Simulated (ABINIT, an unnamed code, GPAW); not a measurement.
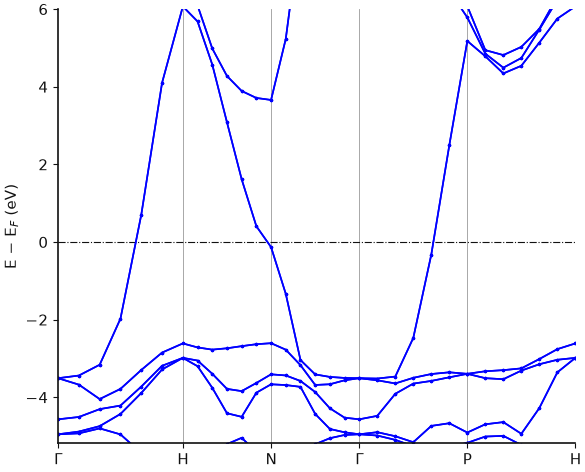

Band structure. Energies are counted from the Fermi level. The path has few k points, so lines between them are rough.

Which system does the plot belong to?
A. cubic perovskite-type CsPbBr₃, space group Pm-3m (No. 221), 5 atoms in the cell (cubic a = 5.870 Å); PBEsol
B. bcc Ag, space group Im-3m, 1 atom in the primitive cell (cubic a = 3.311 Å); PBEsol+SOC
C. GaN, space group P2_1 (No. 4), close to P6_3mc, 4 atoms in the cell (a = 3.18 Å, b = 3.19 Å, c = 5.17 Å, α = 90.00°, β = 90.00°, γ = 120.43°); PBEsol

Answer. B. A metal: bands cross the Fermi level along this path. A body-centred cubic lattice: the path Γ–H–N–Γ–P–H runs through the special points of its Brillouin zone.

Computed with the unnamed code: PBEsol, all-electron LAPW, relativistic spinors, spin-orbit coupling, no magnetisation, 8×8×8 k mesh, Fermi-Dirac smearing of 0.05 eV.

The k mesh is thin for a metal, so its Fermi level is uncertain. The cell is at −7 GPa in this functional. This isn't the form of Ag at room conditions, which is fcc. Bands are joined in order of energy, so crossings between the computed points show as kinks or gaps.

The unnamed code was a development build.
